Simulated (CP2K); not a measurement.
**Energy of TiNi along an even scaling of the cell**

System: TiNi (Pm-3m, 2 atoms in the cell).
Method: Kohn-Sham DFT of a periodic cell, LDA, GTH-PADE with UZH-TZVP basis (short-range sets on d metals), spin-polarised (CP2K 2026.2).

The 6 runs differ only in the geometry, by an even scaling of the cell at fixed fractional positions. The structure derives from a Materials Project entry.

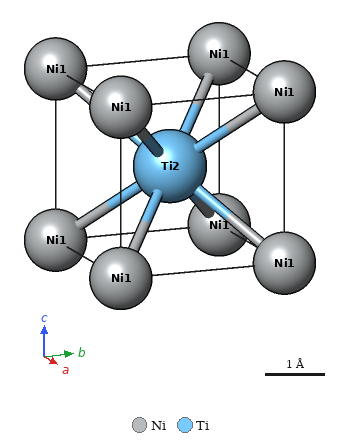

Figure 1. The structure of run 4 (ball-and-stick view of the cell of the calculation, seen slightly off an axis; atoms are numbered from 1 in the order of the input). An atom can appear more than once, as a periodic image.

**Input of run 4**
```
&GLOBAL
  PROJECT tini_eos
  RUN_TYPE ENERGY_FORCE
  PRINT_LEVEL LOW
&END GLOBAL
&FORCE_EVAL
  METHOD QS
  STRESS_TENSOR ANALYTICAL
  &DFT
    BASIS_SET_FILE_NAME BASIS_MOLOPT_UCL
    POTENTIAL_FILE_NAME GTH_POTENTIALS
    UKS T
    MULTIPLICITY 3
    WFN_RESTART_FILE_NAME previous-RESTART.kp
    &MGRID
      CUTOFF 600
      REL_CUTOFF 60
      NGRIDS 4
    &END MGRID
    &QS
      METHOD GPW
      EPS_DEFAULT 1.0E-9
    &END QS
    &KPOINTS
      SCHEME MONKHORST-PACK 9 9 9
      GAMMA_CENTERED T
      SYMMETRY T
      SYMMETRY_BACKEND SPGLIB
    &END KPOINTS
    &SCF
      SCF_GUESS RESTART
      EPS_SCF 1.0E-6
      MAX_SCF 150
      ADDED_MOS 16 18
      CHOLESKY OFF
      EPS_EIGVAL 1.0E-7
      &DIAGONALIZATION ON
        ALGORITHM STANDARD
      &END DIAGONALIZATION
      &MIXING ON
        METHOD PULAY_MIXING
        ALPHA 0.4
        BETA 1.5
        NBUFFER 6
      &END MIXING
      &SMEAR ON
        METHOD FERMI_DIRAC
        ELECTRONIC_TEMPERATURE [K] 1160.452
      &END SMEAR
    &END SCF
    &XC
      &XC_FUNCTIONAL
        &LDA_X
        &END LDA_X
        &LDA_C_PW
        &END LDA_C_PW
      &END XC_FUNCTIONAL
    &END XC
    &PRINT
      &KPOINTS ON
      &END KPOINTS
      &MULLIKEN ON
      &END MULLIKEN
      &MO ON
        ENERGIES T
        OCCUPATION_NUMBERS T
        &EACH
          QS_SCF 0
        &END EACH
        ADD_LAST NUMERIC
      &END MO
    &END PRINT
  &END DFT
  &SUBSYS
    &CELL
      A 3.0078552241 0.0000000000 0.0000000000
      B 0.0000000000 3.0078552241 0.0000000000
      C 0.0000000000 0.0000000000 3.0078552241
      PERIODIC XYZ
    &END CELL
    &COORD
      Ni  0.0000000000 0.0000000000 0.0000000000
      Ti  1.5039276121 1.5039276121 1.5039276121
    &END COORD
    &KIND Ni
      BASIS_SET TZVP-MOLOPT-SR-GTH-q18
      POTENTIAL GTH-PADE-q18
      MAGNETIZATION 1.0
    &END KIND
    &KIND Ti
      BASIS_SET TZVP-MOLOPT-SR-GTH-q12
      POTENTIAL GTH-PADE-q12
      MAGNETIZATION 1.0
    &END KIND
    &PRINT
      &ATOMIC_COORDINATES ON
      &END ATOMIC_COORDINATES
      &CELL ON
      &END CELL
    &END PRINT
  &END SUBSYS
  &PRINT
    &FORCES ON
    &END FORCES
    &STRESS_TENSOR ON
    &END STRESS_TENSOR
  &END PRINT
&END FORCE_EVAL
```

Command:
```bash
OMP_NUM_THREADS=1 cp2k.psmp -i tini_eos.inp -o tini_eos.out
```

Lattice vectors (Å) and fractional positions of run 4:
```
   3.007855    0.000000    0.000000
   0.000000    3.007855    0.000000
   0.000000    0.000000    3.007855
Ni  0.000000  0.000000  0.000000
Ti  0.500000  0.500000  0.500000
```

Run 5 differs from it as follows:
```diff
-      A 3.0078552241 0.0000000000 0.0000000000
-      B 0.0000000000 3.0078552241 0.0000000000
-      C 0.0000000000 0.0000000000 3.0078552241
+      A 3.0273872988 0.0000000000 0.0000000000
+      B 0.0000000000 3.0273872988 0.0000000000
+      C 0.0000000000 0.0000000000 3.0273872988
-      Ti  1.5039276121 1.5039276121 1.5039276121
+      Ti  1.5136936494 1.5136936494 1.5136936494
```

**Results, with one run withheld**

| run | volume per atom (Å³) | free energy per atom, from the lowest run given (meV) | pressure (GPa) |
| --- | --- | --- | --- |
| 1 | 12.539 | 0.00 | 1.72 |
| 2 | 12.806 | 0.57 | −2.34 |
| 3 | 13.073 | 7.55 | −5.98 |
| 4 | 13.606 | 38.13 | −12.16 |
| 5 | 13.873 | ? | ? |
| 6 | 14.140 | 87.16 | −17.10 |

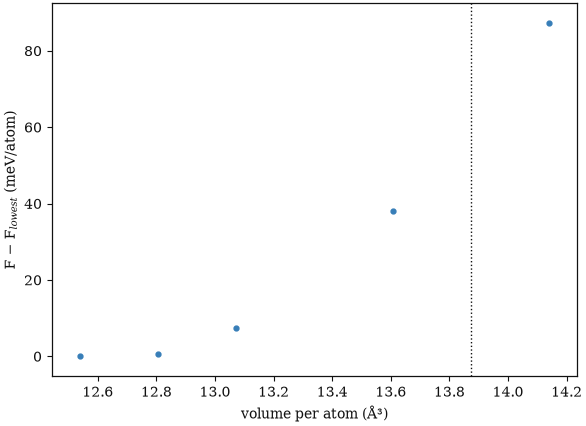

Figure 2. Free energy per atom of the runs given; the dotted line marks run 5.

Estimate the energy of run 5 from the others.

A cubic polynomial in V^(−2/3) (the Birch–Murnaghan form), fitted to the 5 runs given, misses them by at most 0.01 meV per atom. With x = V^(−2/3) − 0.17893 Å⁻², it reads F = 13.53 − 5348.6 x + 5.0359e+05 x² + 5.1342e+05 x³ (meV per atom). At run 5 it gives 60.59 meV per atom, and the run itself gives 60.59. The slope of the fit gives a pressure −dF/dV of −14.76 GPa there, and the run prints −14.77 GPa. The fit has its minimum at 12.649 Å³ per atom, where V d²F/dV² gives 195 GPa: the bulk modulus at this level, since symmetry fixes the shape and the positions.

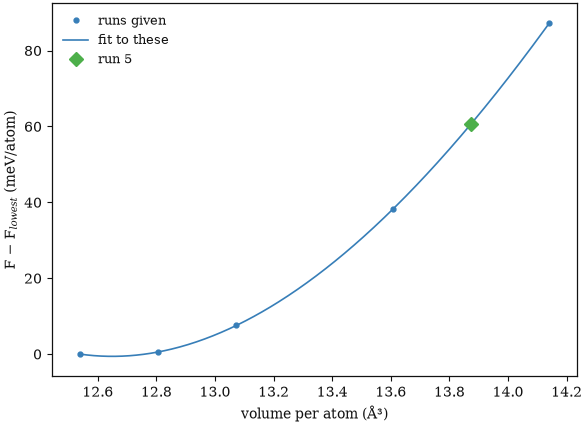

Figure 3. The fit and the withheld run.

**Some lines of the output (run 5)**
```
[...]
 CELL| Volume [angstrom^3]:                                            27.746228
 CELL_REF| Volume [angstrom^3]:                                        27.746228
                        Smear method:                                FERMI_DIRAC
  Step     Update method      Time    Convergence         Total energy    Change
  Fermi energy:                                                 0.43066469475944
  Total energy:                                              -227.45141955222923
  Total energy (extrapolated to T->0):                       -227.44954777598281
 MO| E(Fermi):            0.430665 a.u.         11.718982 eV
```

Run times: 6 timed runs behind this (LDA single point; inputs of 2 atoms) took 75 s to 2.3 min of wall time each (median 79 s), on one thread of Arm Neoverse V2. The hosts were shared with other jobs, which can slow a run.
